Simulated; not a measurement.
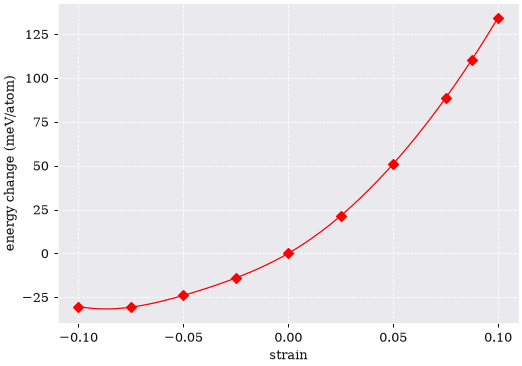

The plot gives the computed energy change against strain.

How it was computed, with an electronic-structure code: homogeneous strain of a crystal along one Voigt pattern with engineering shear, fractional coordinates fixed, by plane-wave density functional theory with PAW datasets, free energies less that of the undisturbed cell, pressure positive in compression; scalar-relativistic. Level: PBEsol, no spin polarisation.

**For which of these solids was it computed?**
A. Ta, Fm-3m (No. 225), 18.8 Å³/atom, strain pattern [1, 0, 0, 0, 0, 0]
B. TiAl₂, Cmmm (No. 65), 15.6 Å³/atom, strain pattern [0, 0, 0, 1, 0, 0]
C. Ta₄C₃, R3m (No. 160), 12.1 Å³/atom, strain pattern [1, 1, 0, 0, 0, 0]

A, Ta: energy change from −31 meV/atom to 134 meV/atom. The others give: TiAl₂, energy change from 0.00 meV/atom to 2.03 meV/atom; Ta₄C₃, energy change from 0 meV/atom to 730 meV/atom.

For Ta, limits of the calculation: reference crystal is not relaxed.

Cost: 21 of the runs behind this (PBEsol single point) took 4.2 s to 2.3 min of wall time each (median 42 s), on 1 to 2 threads of various Arm Neoverse and Intel Xeon processors. The hosts were shared with other jobs. The program was a development build.
